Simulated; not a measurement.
# Se (Selenium) (P3_121): convergence with wavefunction cutoff

Aim: find how far wavefunction cutoff must go before the results for Se (Selenium) settle, at r2SCAN. This setting moves, with any that are tied to it; all else stays.

Everything below comes from runs of the program. Logs are shortened: lines on timing, memory, paths and dates and some standing lists are left out, and cuts for length are marked.

## Step 1: The structure

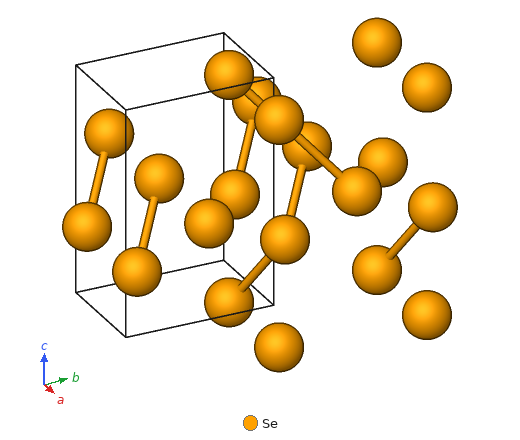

The structure, seen slightly off an axis (selenium orange).

## Step 2: With wavefunction cutoff 200 eV

input.yaml reads:

```yaml
crystal:
  lattice:
    - [4.3662, 0.0, 0.0]
    - [-2.1831, 3.781240118, 0.0]
    - [0.0, 0.0, 4.9536]
  atoms:
    - { symbol: Se, position: [0.7746, 0.7746, 0.0] }
    - { symbol: Se, position: [0.0, 0.2254, 0.6666666667] }
    - { symbol: Se, position: [0.2254, 0.0, 0.3333333333] }
hamiltonian:
  xc: r2scan
  pseudopotentials: { kind: paw_fr }
magnetization:
  noncollinear: true
  spin_orbit: true
kpoints:
  mp_grid: { grid: [6, 6, 5] }
scf:
  occupations: { method: methfessel_paxton, width: 0.1 }
output:
  forces: true
  stress: true
  eigenvalues: true
basis:
  ecutwfc: "200 eV"
```

Potentials or basis: built-in PAW.

The run is started by

```bash
$ dft run input.yaml --threads 2 --pin off --max-ram 5632MiB --backend cpu --events-out ev --progress --plain --runs-dir out
```

What it wrote:

```text
Warning: basis.ecutwfc = 200 eV is below the records' recommended 500 eV, and the density's cutoff is lower with it unless basis.ecutrho_ratio is high enough to keep the records' density cutoff: compare with a run at a higher cutoff
Warning: RAYON_NUM_THREADS=2 ignored (pool sized by the plan → 2); use --threads N
Engine: dft, x86_64-unknown-linux-gnu
Pseudopotentials: kind: paw_fr
Pseudopotential: Se, paw_fr, valence charge 16, recommended cutoff 500 eV (meta_gga), Se.paw#standard-fr
Functional definition: r2SCAN
  parameter k0 = 0.174
  parameter k1 = 0.065
  parameter a1 = 4.9479
  exchange = r2scan_x(k0 = k0, k1 = k1, a1 = a1)
  correlation = r2scan_c
non-collinear run that drives no moment, with spin-orbit: no starting moment large enough to seed its density (crystal.atoms[].spin), no starting occupations that ask for one, no magnetisation constraint and no magnetic field, so the semilocal B_xc is pinned to zero
Crystal: 3 atoms, lattice volume = 81.782 Å³
Basis set: ecut = 200 eV, 539 PW (Γ), exchange–correlation on 96×96×96 points (64 copies of the dense FFT grid, shifted against one another)
Bands: 58, of which v1, the nominal top of the filled ones, is band 48 counted from 1 (47 counted from 0)
Symmetry: 6 space group operations + 6 with time reversal
Magnetic group: BNS 152.34 (UNI 1264), of the structure as read, at distance tolerance 4.3e-5 Å
k-points: 27 of 180 (time reversal used)
Projection manifold: j_resolved (fully-relativistic pseudo-atomic orbitals)
Non-local potential: Se, projectors of the file, l = 0: 2, l = 1: 4, l = 2: 6, l = 3: 2
PAW form: soft (Blöchl's): semilocal exchange-correlation on the pseudo side does not see the compensation charge
PAW frozen core: Se, regenerated for the run's functional (the file was generated under x = pbe(κ = 0.804, μ = 0.2195149727645171), c = pbe(β = 0.06672455060314922))
PAW one-centre angular grid: Se, 590 points (default); XC on 265 of its mesh's 2701 points in the sphere
Initial density: superposition of atomic densities (chi_scale 0.1, normalization cell)
Initial wavefunctions: pseudopotential atomic-orbital guess
Functional: x = r2scan, c = r2scan; τ floored in thin density (d = 2e-4 eV/Å³)
iter 1 solved again at ethr=1.01e-3 eV; its pass at ethr=3.10e-3 eV (dr2=4.86e-1 eV) is discarded
SCF iter   1: F=—  HF=-16416.636042 eV  |F-HF|=—  |Δ(HF+E_count)|=         —  Δρ=3.06e-2  dr2=4.76e-1  dr2_τ=3.82e-3  dr2_m=0.00e0 (ungated)  ethr=1.01e-3  |M|=0.00e0 ∫|m|=0.00e0 μB  |m|>n=0.0e0 m-floor=0.0e0 τ_xc=0.0e0  β_m=0.30  ⟨swp⟩=1.0  Hψ=8815  notcnv=0
preconditioner: auto → Resta (q_TF=auto, 2.496 Å⁻¹)  ε∞=3.4  [insulator: Δε(μ)=1.520 eV  Ē_g=11.137 eV  σ=0.100 eV  W_gap=1.00  n_scr=20 (ndim 8)  ℏωp=17.4 eV  f_vac=0.086  D(μ)=-0.00/eV (n_scr^D=0)  ε∞_Penn≈3.4]
[... 15 lines left out ...]
  site 2: m = (+0.0000, +0.0000, +0.0000) μB, |m| = 0.0000 μB  (R = 0.98 Å)
Free energy (F): -16414.986696 eV
Harris-Foulkes:  -16414.986696 eV  (|F-HF|=2.29e-8)
Internal energy: -16414.986696 eV  (E = F + TS)
E sigma→0 (E₀):  -16414.986696 eV
Fermi energy:    7.130048 eV
Step filling:    the computed levels leave a gap of 1.5074 eV = 15.1 smearing widths at the electron count; against every level under it full and every level over it empty, smearing changes F+E_penalty+E_count by +1.10e-25 meV and its σ→0 estimate by -3.05e-24 meV
--- Per-component energies (eV) ---
  E_band       = -1374.965093
  E_kinetic    = 365.150687
  E_local      = -7758.486536  (includes V_loc(G=0)·N_el)
  E_nonlocal   = -1675.065346
  E_hartree    = 3807.521993
  E_xc         = -295.954287
  E_vxc        = -319.692273  (∫ρ·V_xc dr)
  E_paw        = -5871.281436  (= ΣΔE_a)
  E_vpaw       = 381.690793  (= ΣTr[D̂ρ^β])
  E_aug_tail   = -0.053882  (compensation charges beyond the density's cutoff)
  E_vtau       = 16.440540  (kinetic-family band-sum trace: ∫τ·v_τ [+ j·A + Jᵃ·Aᵃ] dr)
  E_ewald      = -4981.574654
  E_core_change = -5.243235  (= ΣΔE_core)
  E_smearing   = 0.000000  (= −TS)
  E_closure    = -0.000000  (closes the sum)
  Σ components = -16414.986696   (vs F -16414.986696, Δ=0.00e0)
--- Forces (eV/Å), atoms counted from 1 ---
  atom   1  Se     0.06325266     0.10955682     0.00000000
  atom   2  Se     0.06325266    -0.10955682    -0.00000000
  atom   3  Se    -0.12650532     0.00000000     0.00000000
  max |Σ_I F_I| component: 2.78e-17 eV/Å
--- Stress (GPa, compression-positive) ---
        1.446210       0.000000      -0.000000
        0.000000       1.446210      -0.000000
       -0.000000       0.000000       1.039628
  P = ⅓ Tr σ = 1.3107 GPa (13.107 kbar)
--- Band table (eV; the first three rows and the last of 27) ---
  k-point 0: bands = ["-46.4752", "-46.4752", "-46.4609", "-46.4609", "-46.4571", "-46.4571", "-46.2419", "-46.2419", "-46.2382", "-46.2382", "-46.1926", "-46.1926", "-45.5737", "-45.5737", "-45.5665", "-45.5665", "-45.5625", "-45.5625", "-45.3824", "-45.3824", "-45.3705", "-45.3705", "-45.3687", "-45.3687", "-45.2879", "-45.2879", "-45.2628", "-45.2628", "-45.2070", "-45.2070", "-10.0888", "-10.0888", "-5.8004", "-5.8004", "-5.7995", "-5.7995", "2.3981", "2.3981", "2.4403", "2.4403", "2.6482", "2.6482", "4.3094", "4.3094", "4.3352", "4.3352", "5.9525", "5.9525", "8.4687", "8.4687", "8.5941", "8.5941", "8.8937", "8.8937", "13.2952", "13.2952", "13.7522", "13.7522"]
  k-point 1: bands = ["-46.4225", "-46.4155", "-46.4098", "-46.3989", "-46.3874", "-46.3861", "-46.1862", "-46.1796", "-46.1711", "-46.1643", "-46.1283", "-46.1233", "-45.5176", "-45.5127", "-45.5066", "-45.5065", "-45.4979", "-45.4854", "-45.3287", "-45.3170", "-45.3020", "-45.2991", "-45.2981", "-45.2941", "-45.2188", "-45.2099", "-45.1990", "-45.1866", "-45.1512", "-45.1478", "-9.8898", "-9.8881", "-7.1668", "-7.1630", "-4.4833", "-4.4794", "1.8976", "1.9920", "2.6463", "2.6907", "2.7247", "2.8063", "4.3512", "4.4292", "4.6211", "4.7042", "5.6747", "5.6865", "8.2031", "8.2242", "8.2613", "8.3702", "8.5605", "8.5796", "14.1413", "14.1539", "14.1742", "14.1881"]
  k-point 2: bands = ["-46.3586", "-46.3449", "-46.3393", "-46.3240", "-46.3187", "-46.3158", "-46.1296", "-46.1132", "-46.0985", "-46.0954", "-46.0643", "-46.0640", "-45.4584", "-45.4463", "-45.4308", "-45.4259", "-45.4257", "-45.4139", "-45.2654", "-45.2529", "-45.2435", "-45.2381", "-45.2239", "-45.2127", "-45.1688", "-45.1601", "-45.1275", "-45.1156", "-45.0750", "-45.0718", "-9.3066", "-9.3035", "-8.3745", "-8.3704", "-3.5799", "-3.5758", "1.4351", "1.4761", "2.8606", "2.8655", "2.9048", "2.9275", "4.6196", "4.7241", "5.0903", "5.1229", "5.1462", "5.1660", "7.8805", "7.9026", "7.9304", "8.0536", "8.0563", "8.1397", "13.8257", "13.8312", "14.4493", "14.4619"]
  k-point 26: bands = ["-46.4512", "-46.4493", "-46.4417", "-46.4326", "-46.4254", "-46.4166", "-46.2322", "-46.2303", "-46.2082", "-46.2058", "-46.2010", "-46.1969", "-45.5521", "-45.5510", "-45.5475", "-45.5357", "-45.5259", "-45.5231", "-45.3621", "-45.3591", "-45.3545", "-45.3458", "-45.3456", "-45.3441", "-45.2787", "-45.2782", "-45.2381", "-45.2325", "-45.2299", "-45.2270", "-8.8422", "-8.8371", "-8.0413", "-8.0352", "-4.7033", "-4.6982", "0.5869", "0.6227", "1.0695", "1.1355", "1.7138", "1.7948", "4.9760", "5.0390", "5.7518", "5.9163", "6.1460", "6.3732", "7.9682", "8.0332", "9.3777", "9.5003", "9.5287", "9.6059", "13.8081", "13.8096", "15.1743", "15.1853"]
```

Run time: 23 s. Hardware: 2 threads of Intel Xeon at 2.50GHz (Skylake/Cascade Lake), shared host; peak memory 0.52 GiB.

What came out:

```yaml
Free_energy: -16414.9867 eV
Pressure: 1.3 GPa
Largest_force: 0.127 eV/Å
Band_gap_on_the_k_mesh: 1.51 eV, indirect (least direct gap 1.60 eV)
```

## Step 3: With wavefunction cutoff 250 eV

Edit input.yaml of step 2 so:

```diff
@@ -24,2 +24,2 @@
 basis:
-  ecutwfc: "200 eV"
+  ecutwfc: "250 eV"
```

Potentials or basis: built-in PAW.

The run is started by

```bash
$ dft run input.yaml --threads 2 --pin off --max-ram 5632MiB --backend cpu --events-out ev --progress --plain --runs-dir out
```

Wall time 26 s (2 threads of Intel Xeon at 2.50GHz (Skylake/Cascade Lake), shared host); peak memory 0.55 GiB.

What came out:

- Free energy: -16423.1348 eV
- Pressure: 1.5 GPa
- Largest force: 0.144 eV/Å
- Band gap on the k mesh: 1.46 eV, indirect (least direct gap 1.61 eV)

## Step 4: With wavefunction cutoff 300 eV

Edit input.yaml of step 3 so:

```diff
@@ -24,2 +24,2 @@
 basis:
-  ecutwfc: "250 eV"
+  ecutwfc: "300 eV"
```

The run is started by

```bash
$ dft run input.yaml --threads 2 --pin off --max-ram 5632MiB --backend cpu --events-out ev --progress --plain --runs-dir out
```

Run time: 36 s. Hardware: 2 threads of Intel Xeon at 2.50GHz (Skylake/Cascade Lake), shared host; peak memory 0.6 GiB.

What came out:

```
Free energy            : -16424.4042 eV
Pressure               : 1.4 GPa
Largest force          : 0.076 eV/Å
Band gap on the k mesh : 1.46 eV, indirect (least direct gap 1.62 eV)
```

## Step 5: With wavefunction cutoff 350 eV

Edit input.yaml of step 4 so:

```diff
@@ -24,2 +24,2 @@
 basis:
-  ecutwfc: "300 eV"
+  ecutwfc: "350 eV"
```

The run is started by

```bash
$ dft run input.yaml --threads 2 --pin off --max-ram 5632MiB --backend cpu --events-out ev --progress --plain --runs-dir out
```

Run time: 40 s. Hardware: 2 threads of Intel Xeon at 2.50GHz (Skylake/Cascade Lake), shared host; peak memory 0.67 GiB.

What came out:

- Free energy: -16424.5084 eV
- Pressure: 1.4 GPa
- Largest force: 0.066 eV/Å
- Band gap on the k mesh: 1.46 eV, indirect (least direct gap 1.63 eV)

## Step 6: With wavefunction cutoff 400 eV

Edit input.yaml of step 5 so:

```diff
@@ -24,2 +24,2 @@
 basis:
-  ecutwfc: "350 eV"
+  ecutwfc: "400 eV"
```

Potentials or basis: built-in PAW.

The run is started by

```bash
$ dft run input.yaml --threads 2 --pin off --max-ram 5632MiB --backend cpu --events-out ev --progress --plain --runs-dir out
```

Wall time 48 s (2 threads of Intel Xeon at 2.50GHz (Skylake/Cascade Lake), shared host); peak memory 0.74 GiB.

Results (log left out):

- Free energy: -16424.5128 eV
- Pressure: 1.4 GPa
- Largest force: 0.064 eV/Å
- Band gap on the k mesh: 1.46 eV, indirect (least direct gap 1.63 eV)

## Step 7: With wavefunction cutoff 450 eV

Edit input.yaml of step 6 so:

```diff
@@ -24,2 +24,2 @@
 basis:
-  ecutwfc: "400 eV"
+  ecutwfc: "450 eV"
```

The run is started by

```bash
$ dft run input.yaml --threads 2 --pin off --max-ram 5632MiB --backend cpu --events-out ev --progress --plain --runs-dir out
```

Wall time 50 s (2 threads of Intel Xeon at 2.50GHz (Skylake/Cascade Lake), shared host); peak memory 0.81 GiB.

It converged, with:

| Item | Value |
| --- | --- |
| Free energy | -16424.5141 eV |
| Pressure | 1.4 GPa |
| Largest force | 0.064 eV/Å |
| Band gap on the k mesh | 1.46 eV, indirect (least direct gap 1.63 eV) |

## Step 8: With wavefunction cutoff 500 eV

Edit input.yaml of step 7 so:

```diff
@@ -24,2 +24,2 @@
 basis:
-  ecutwfc: "450 eV"
+  ecutwfc: "500 eV"
```

The run is started by

```bash
$ dft run input.yaml --threads 2 --pin off --max-ram 5632MiB --backend cpu --events-out ev --progress --plain --runs-dir out
```

Wall time 55 s (2 threads of Intel Xeon at 2.50GHz (Skylake/Cascade Lake), shared host); peak memory 0.89 GiB.

Results (log left out):

```yaml
Free_energy: -16424.5147 eV
Pressure: 1.4 GPa
Largest_force: 0.064 eV/Å
Band_gap_on_the_k_mesh: 1.46 eV, indirect (least direct gap 1.63 eV)
```

## Step 9: With wavefunction cutoff 600 eV

Edit input.yaml of step 8 so:

```diff
@@ -24,2 +24,2 @@
 basis:
-  ecutwfc: "500 eV"
+  ecutwfc: "600 eV"
```

Potentials or basis: built-in PAW.

The run is started by

```bash
$ dft run input.yaml --threads 2 --pin off --max-ram 5632MiB --backend cpu --events-out ev --progress --plain --runs-dir out
```

Wall time 64 s (2 threads of Intel Xeon at 2.50GHz (Skylake/Cascade Lake), shared host); peak memory 1 GiB.

It converged, with:

```yaml
Free_energy: -16424.5153 eV
Pressure: 1.4 GPa
Largest_force: 0.064 eV/Å
Band_gap_on_the_k_mesh: 1.46 eV, indirect (least direct gap 1.63 eV)
```

## Step 10: With wavefunction cutoff 800 eV

Edit input.yaml of step 9 so:

```diff
@@ -24,2 +24,2 @@
 basis:
-  ecutwfc: "600 eV"
+  ecutwfc: "800 eV"
```

The run is started by

```bash
$ dft run input.yaml --threads 2 --pin off --max-ram 5632MiB --backend cpu --events-out ev --progress --plain --runs-dir out
```

Run time: 95 s. Hardware: 2 threads of Intel Xeon at 2.50GHz (Skylake/Cascade Lake), shared host; peak memory 1.5 GiB.

It converged, with:

```
Free energy            : -16424.5160 eV
Pressure               : 1.4 GPa
Largest force          : 0.064 eV/Å
Band gap on the k mesh : 1.46 eV, indirect (least direct gap 1.63 eV)
```

## Step 11: The series at a glance

| wavefunction cutoff | energy less the tightest run, at zero smearing (meV/atom) | pressure (GPa) | largest force (eV/Å) | gap on the mesh (eV) | SCF cycles | CPU time (s) | peak memory (GiB) |
| --- | --- | --- | --- | --- | --- | --- | --- |
| 200 eV | 3176.44 | 1.31 | 0.127 | 1.507 | 7 | 31 | 0.52 |
| 250 eV | 460.40 | 1.51 | 0.144 | 1.464 | 7 | 39 | 0.55 |
| 300 eV | 37.28 | 1.43 | 0.076 | 1.460 | 7 | 56 | 0.6 |
| 350 eV | 2.54 | 1.41 | 0.066 | 1.459 | 7 | 59 | 0.67 |
| 400 eV | 1.05 | 1.41 | 0.064 | 1.459 | 7 | 77 | 0.74 |
| 450 eV | 0.65 | 1.41 | 0.064 | 1.460 | 7 | 81 | 0.81 |
| 500 eV | 0.42 | 1.41 | 0.064 | 1.460 | 7 | 93 | 0.89 |
| 600 eV | 0.23 | 1.41 | 0.064 | 1.460 | 7 | 110 | 1 |
| 800 eV | 0.00 | 1.41 | 0.064 | 1.460 | 7 | 170 | 1.5 |

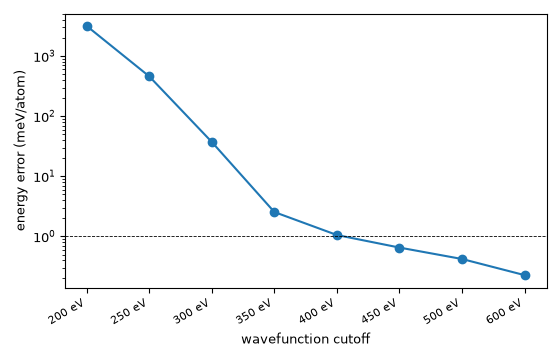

Size of the energy error against the tightest run, which is left out; errors under 0.01 meV/atom are drawn at 0.01, and the dashed line marks 1 meV/atom.

Against the tightest run, the energy stays within 1 meV/atom from 450 eV on; the pressure stays within 0.1 GPa from 300 eV on; the largest force stays within 0.005 eV/Å from 350 eV on; the gap on the mesh stays within 0.01 eV from 250 eV on. The tightest run that finished is the yardstick and may itself not be fully converged.

Caveats: odd divisions of the mesh miss points on the zone boundary, where band edges often lie, so the gap on the mesh can be too wide.
